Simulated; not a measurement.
Structure data:

```cif
data_structure
_symmetry_space_group_name_H-M 'P 1'
_symmetry_Int_Tables_number 1
_cell_length_a 5.9472
_cell_length_b 8.4106
_cell_length_c 25.3079
_cell_angle_alpha 90.000
_cell_angle_beta 90.000
_cell_angle_gamma 90.000
_cell_volume 1265.88
loop_
_atom_site_label
_atom_site_type_symbol
_atom_site_fract_x
_atom_site_fract_y
_atom_site_fract_z
_atom_site_occupancy
Al1 Al 0.00000 0.25000 0.33169 1
Al2 Al 0.00000 0.75000 0.33169 1
Al3 Al 0.50000 0.25000 0.33169 1
Al4 Al 0.50000 0.75000 0.33169 1
Ru1 Ru 0.25000 0.50000 0.33169 1
Ru2 Ru 0.25000 0.00000 0.33169 1
Ru3 Ru 0.75000 0.50000 0.33169 1
Ru4 Ru 0.75000 0.00000 0.33169 1
Al5 Al 0.00000 0.50000 0.41477 1
Al6 Al 0.00000 0.00000 0.41477 1
Al7 Al 0.50000 0.50000 0.41477 1
Al8 Al 0.50000 0.00000 0.41477 1
Ru5 Ru 0.25000 0.75000 0.41477 1
Ru6 Ru 0.25000 0.25000 0.41477 1
Ru7 Ru 0.75000 0.75000 0.41477 1
Ru8 Ru 0.75000 0.25000 0.41477 1
Al9 Al 0.00763 0.75007 0.49691 1
Al10 Al 0.99695 0.25004 0.49770 1
Al11 Al 0.49237 0.75007 0.49691 1
Al12 Al 0.50305 0.25004 0.49770 1
Ru9 Ru 0.25000 0.00249 0.49724 1
Ru10 Ru 0.25000 0.49751 0.49737 1
Ru11 Ru 0.75000 0.99874 0.49720 1
Ru12 Ru 0.75000 0.50109 0.49740 1
Al13 Al 0.00031 0.99942 0.58100 1
Al14 Al 0.00032 0.50154 0.58168 1
Al15 Al 0.49969 0.99942 0.58100 1
Al16 Al 0.49968 0.50154 0.58168 1
Ru13 Ru 0.25000 0.25076 0.58006 1
Ru14 Ru 0.25000 0.75043 0.58351 1
Ru15 Ru 0.75000 0.25027 0.58149 1
Ru16 Ru 0.75000 0.74967 0.57705 1
Li1 Li 0.75000 0.82267 0.66831 1
```

Question: What does this file describe?

Answer: This is LiAl16Ru16. In the cell are 1 Li, 16 Al, 16 Ru, which makes 1 formula unit.

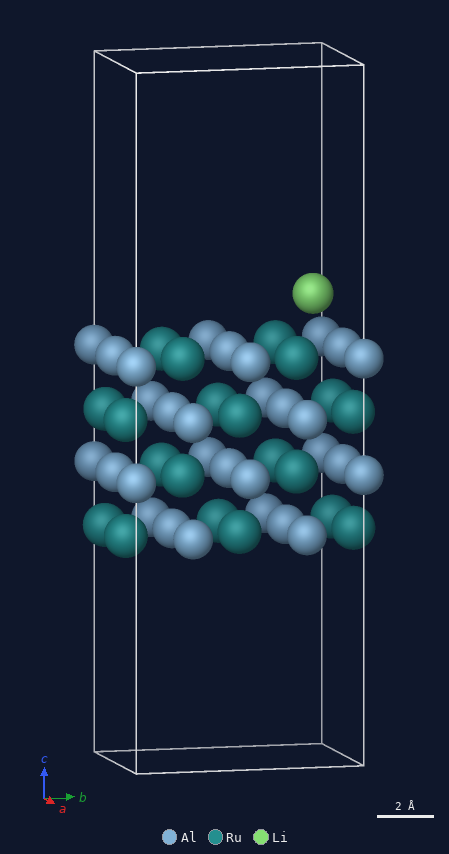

Structure drawing (spheres-only), viewed slightly off an axis. Atoms at the boundary of the simulation cell (the box) are drawn once for each face, edge or corner they touch. Colours: lithium green, aluminium light blue, ruthenium teal.

Starting structure: a structure based on an entry of the Crystallography Open Database, from which, or from its relaxed cell, a slab was cut and an adsorbate added. The atoms were relaxed in a fixed cell with DFT PBE+D3(BJ), scalar-relativistic, plane waves, PAW, but for 16 held in place.

Time and hardware: the PBE+D3(BJ) relaxation behind this (33 atoms in its input) took 24 min of wall time on 4 threads of Intel Xeon at 2.5 GHz (Skylake/Cascade Lake), with a peak memory of 4.8 GiB. Launch command: `dft run input.yaml --threads 4 --pin off --max-ram 10240MiB --backend cpu --events-out ev --progress --plain --runs-dir out`. The host was shared, so the time is rough. The program was a development build.
